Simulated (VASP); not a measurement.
## A series of single points on MoS$_{2}$

System: MoS$_{2}$ (3 atoms in the cell).
Method: Kohn-Sham DFT of a periodic cell, PBEsol, VASP PAW PBE potentials, recommended, no spin polarisation (VASP 6.6.1).

The 7 runs differ only in the geometry, by an even scaling of the cell at fixed fractional positions. The structure derives from an entry of the Crystallography Open Database.

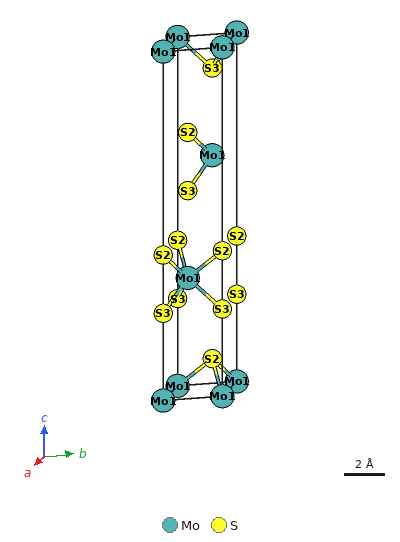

Figure 1. The structure of run 4 (ball-and-stick view of the cell 3 times as large as that of the calculation, set on its symmetry axes, seen slightly off an axis; atoms are numbered from 1 in the order of the input).

## INCAR of run 4
```
SYSTEM = MoS2
PREC     = Accurate       ! precision mode
ENCUT    = 520            ! plane-wave cutoff, eV
EDIFF    = 1E-7           ! SCF threshold, eV
ISMEAR   = -1             ! smearing method
SIGMA    = 0.05           ! smearing width, eV
LREAL    = .False.        ! projectors in reciprocal space
LASPH    = .True.         ! aspherical terms in the spheres
NELM     = 80             ! most SCF steps
ALGO     = Normal         ! electronic algorithm
ISIF     = 2              ! what is computed and relaxed
LWAVE    = .False.        ! write WAVECAR
LCHARG   = .False.        ! write CHGCAR
GGA      = PS             ! functional
NBANDS   = 20             ! bands
```

## KPOINTS of run 4
```
Automatic mesh
0
Gamma
  10 10 10
  0 0 0
```

## POSCAR of run 4
```
MoS2
1.0
    1.5800000000      0.9122134253      6.1500000000
   -1.5800000000      0.9122134253      6.1500000000
    0.0000000000     -1.8244268506      6.1500000000
Mo S
1 2
Direct
    0.0000000000      0.0000000000      0.0000000000
    0.4170000000      0.4170000000      0.4170000000
    0.2500000000      0.2500000000      0.2500000000
```

Command:
```bash
cat potpaw_PBE.64/Mo_sv/POTCAR potpaw_PBE.64/S/POTCAR > POTCAR
mpirun -np 1 vasp_std > vasp.out
```

Run 6 differs from it as follows:
```diff
-    1.5800000000      0.9122134253      6.1500000000
-   -1.5800000000      0.9122134253      6.1500000000
-    0.0000000000     -1.8244268506      6.1500000000
+    1.6007918580      0.9242176101      6.2309303335
+   -1.6007918580      0.9242176101      6.2309303335
+    0.0000000000     -1.8484352203      6.2309303335
```

## Results, with one run withheld

| run | volume per atom (Å³) | free energy per atom, from the lowest run given (meV) | pressure (GPa) | gap on the mesh (eV) |
| --- | --- | --- | --- | --- |
| 1 | 16.664 | 37.32 | 11.37 | 0.86 |
| 2 | 17.019 | 16.60 | 7.29 | 0.89 |
| 3 | 17.373 | 4.45 | 3.62 | 0.91 |
| 4 | 17.728 | 0.00 | 0.33 | 0.92 |
| 5 | 18.083 | 2.46 | −2.64 | 0.94 |
| 6 | 18.437 | ? | ? | ? |
| 7 | 18.792 | 25.37 | −7.67 | 0.97 |

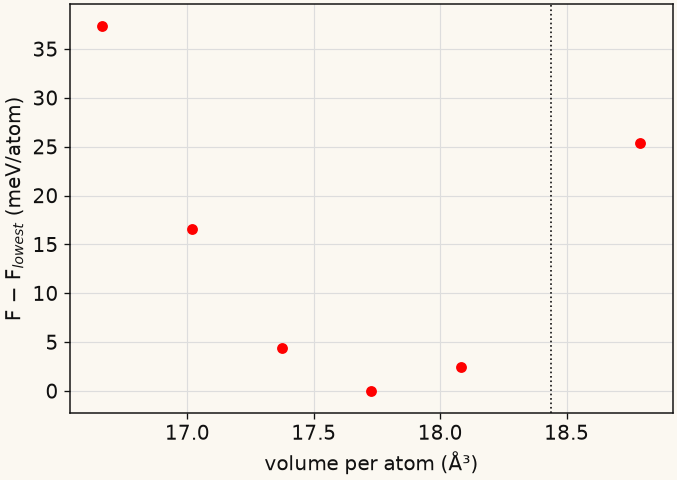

Figure 2. Free energy per atom of the runs given; the dotted line marks run 6.

Estimate the energy of run 6 from the others.

A cubic polynomial in V^(−2/3) (the Birch–Murnaghan form), fitted to the 6 runs given, misses them by at most 0.01 meV per atom. With x = V^(−2/3) − 0.14787 Å⁻², it reads F = 0.90492 + 1857.1 x + 8.959e+05 x² + 1.0777e+06 x³ (meV per atom). At run 6 it gives 11.11 meV per atom, and the run itself gives 11.13. The slope of the fit gives a pressure −dF/dV of −5.22 GPa there, and the run prints −5.29 GPa. The two needn't agree exactly: the fit is approximate, and the printed stress carries an error of its own. The fit has its minimum at 17.773 Å³ per atom, where V d²F/dV² gives 154 GPa. Cell shape and fractional positions are held, so this is the stiffness under even scaling; the relaxed bulk modulus wasn't computed and can be far lower in a crystal of layers, chains or molecules like this one. The gap on the mesh goes, without turning, from 0.86 eV in run 1 to 0.97 eV in run 7; run 6 has 0.95 eV. These are gaps of this functional on this mesh, which can miss the band edges; they aren't the measured gap.

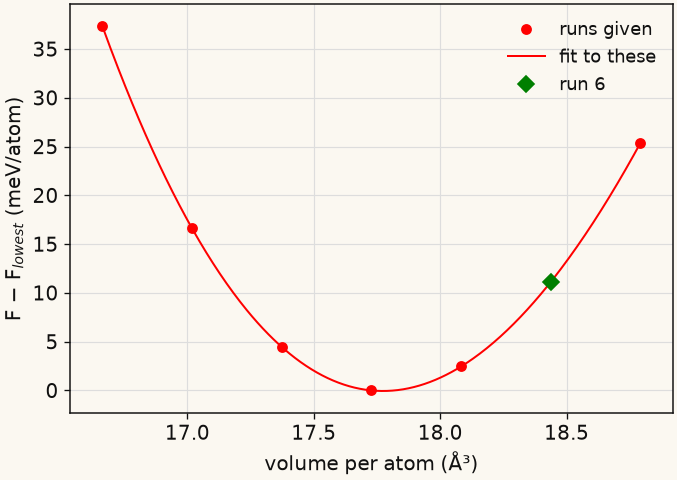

Figure 3. The fit and the withheld run.

## OSZICAR and lines of OUTCAR (run 6)
```
N       E                     dE             d eps       ncg     rms          rms(c)
DAV:   1     0.176627716522E+03    0.17663E+03   -0.13434E+04  4696   0.123E+03
DAV:   2    -0.175923797251E+02   -0.19422E+03   -0.18888E+03  5672   0.311E+02
DAV:   3    -0.248659702423E+02   -0.72736E+01   -0.72024E+01  5740   0.561E+01
DAV:   4    -0.249485631008E+02   -0.82593E-01   -0.82547E-01  5716   0.637E+00
DAV:   5    -0.249498208957E+02   -0.12578E-02   -0.12577E-02  5768   0.773E-01    0.238E+01
DAV:   6    -0.238364249718E+02    0.11134E+01   -0.11054E+01  4868   0.199E+01    0.848E+00
DAV:   7    -0.235242086908E+02    0.31222E+00   -0.40841E+00  4716   0.115E+01    0.559E+00
DAV:   8    -0.234121507611E+02    0.11206E+00   -0.54004E-01  5304   0.446E+00    0.162E+00
DAV:   9    -0.234119948432E+02    0.15592E-03   -0.21610E-02  5440   0.891E-01    0.569E-01
DAV:  10    -0.234109067165E+02    0.10881E-02   -0.85652E-03  5212   0.630E-01    0.138E-01
DAV:  11    -0.234108875062E+02    0.19210E-04   -0.47977E-04  5432   0.151E-01    0.442E-02
DAV:  12    -0.234108683109E+02    0.19195E-04   -0.68101E-05  5300   0.536E-02    0.267E-02
DAV:  13    -0.234108800744E+02   -0.11763E-04   -0.21342E-05  5032   0.259E-02    0.850E-03
DAV:  14    -0.234108800935E+02   -0.19136E-07   -0.14385E-06  5972   0.698E-03    0.417E-03
DAV:  15    -0.234108801860E+02   -0.92446E-07   -0.67879E-07  5176   0.448E-03
   1 F= -.23410880E+02 E0= -.23410880E+02  d E =-.114038E-05
[... from OUTCAR:]
  free energy    TOTEN  =       -23.41088019 eV
  energy without entropy =      -23.41087905  energy(sigma->0) =      -23.41087962
 E-fermi :   7.4569     XC(G=0): -10.8117     alpha+bet :-13.0494
  free  energy   TOTEN  =       -23.4108801860 eV
  energy  without entropy=      -23.4108790456  energy(sigma->0) =      -23.41087962
```

Wall-clock times with 3 atoms in the input: PBEsol single point, 3.7 min; PBEsol equation of state (6 runs), 3.6 to 4.7 min each. They ran on one MPI rank of AMD EPYC 9R45 (Zen 5). This isn't a like-for-like benchmark. The hosts were shared with other jobs.
